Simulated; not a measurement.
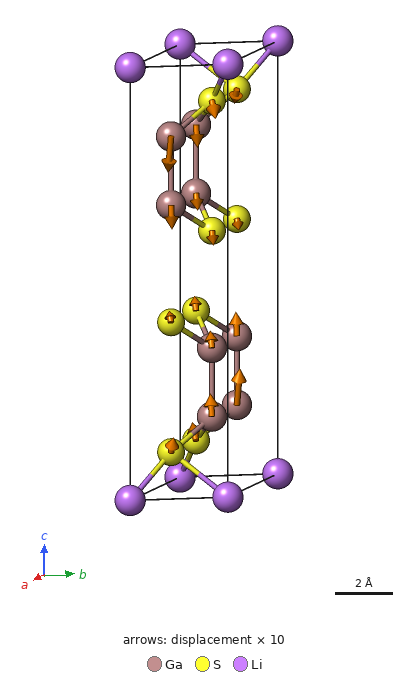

A relaxation of solid LiGa8S8 (set up in P2/m) (coarse preliminary run). The starting structure is drawn; orange arrows show the displacements (the part carried along by the change of the cell is left out), magnified 10 times.

A ball-and-stick model of the cell of the calculation, seen slightly off an axis.

Case: 1 Li put on empty site 1 of 2 host cells, relaxed.

These are results of an electronic-structure code, DFT PBE+D3(BJ), scalar-relativistic, plane waves, PAW, not measurements. Set-up: plane-wave cutoff 420 eV; k-point mesh 6 × 6 × 2; occupations gaussian; smearing width 0.1 eV; no spin polarisation; cell and atoms relaxed; force threshold 0.0325 eV/Å; at most 70 steps.

### Atoms of which element are displaced furthest, and by how much?

Gallium: up to 0.14 Å, against 0.08 Å for sulfur.

### Describe the change and its energy.

The largest moves relative to the cell, 0.14 Å, are those of Ga atoms. By element the largest moves are Ga 0.14 Å, S 0.08 Å. Li stays in place. The volume changes by +1.9 %, with a 7.182 → 7.185 Å (0.0 %), b 3.591 → 3.619 Å (+0.8 %), c 15.419 → 15.626 Å (+1.3 %), β 90.0° → 90.2°, γ 120.0° → 120.2°. Near-neighbour distances that change, for instance: Ga–S 2.342 → 2.396 Å, Li–S 2.584 → 2.629 Å, Ga–S 2.342 → 2.360 Å, Ga–Ga 2.447 → 2.432 Å. Among the angles between lasting bonds that change: Ga–S–Li 85.5° → 90.0°, S–Ga–S 100.1° → 95.9°, Ga–S–Ga 100.1° → 96.8°. The space group stays P2/m (No. 10). The energy falls by 7.5 meV per atom in 3 accepted moves (4 points after the start). Largest force component: 0.59 eV/Å at the start, 0.023 eV/Å at the end. Pressure: 1.27 GPa at the start and −0.04 GPa at the end. The SCF was repeated once at an unchanged geometry on a basis and grid sized afresh for the cell, which shifted the energy by 0.1 meV per atom at most.

Time and hardware: the PBE+D3(BJ) cell relaxation behind this (17 atoms in its input) took 3.6 min of wall time on 2 threads of Arm Neoverse V1, with a peak memory of 1.2 GiB. Command: `dft run input.yaml --threads 2 --pin off --max-ram 5120MiB --backend cpu --events-out ev --progress --plain --runs-dir out`. The machine was shared, and the program was a development build.
